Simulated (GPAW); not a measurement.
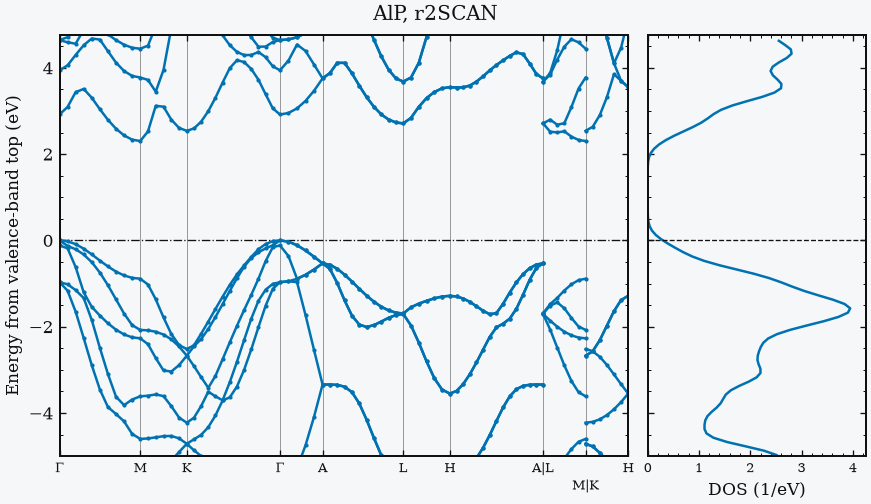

Band structure and density of states. Energies are counted from the top of the valence band. The DOS curve is built from the levels of the k mesh with Gaussians 0.55 eV wide, which also blur the band edges; ripples of that width can come from the mesh.

**Which Bravais lattice do the labels of the path belong to?**

A hexagonal (primitive) lattice: the path Γ–M–K–Γ–A–L–H–A|L–M|K–H runs through the special points of its Brillouin zone.

The material is wurtzite AlP, space group P6_3mc (No. 186), 4 atoms in the cell; a = 3.863 Å, c = 6.341 Å (hexagonal axes).

GPAW; r2SCAN, GPAW PAW data sets (gpaw-data 1.2.1), no spin polarisation, no spin-orbit coupling, 7×7×4 k mesh, 600 eV cutoff.

**Read off the fundamental gap and say whether it is direct.**

A semiconductor. The gap along this path is 2.30 eV and indirect, from the valence-band top at Γ to the conduction-band bottom at M; the smallest direct gap is 2.92 eV, at Γ.

**How much do the top valence band and the lowest conduction band disperse along the path?**

The top valence band spans 2.6 eV and the lowest conduction band 2.1 eV.

**How many bands meet at the valence-band top?**

Two bands meet at the valence-band top at Γ: it is doubly degenerate (spin aside). The next level lies only 0.12 eV lower.

**Where is the tallest peak of the filled states in the window?**

Within the window shown, the tallest peak of the filled states lies 1.6 eV under the valence-band top, at about 3.9 states per eV and cell.

The PAW data sets were made with another functional. LDA, GGA and most meta-GGA functionals understate gaps. The usual form of AlP is zincblende.

Time and hardware: the r2SCAN band structure behind this (4 atoms in its input) took 3 min of wall time on one thread of Intel Xeon Platinum 8488C (Sapphire Rapids). The host was shared, so the time is rough.
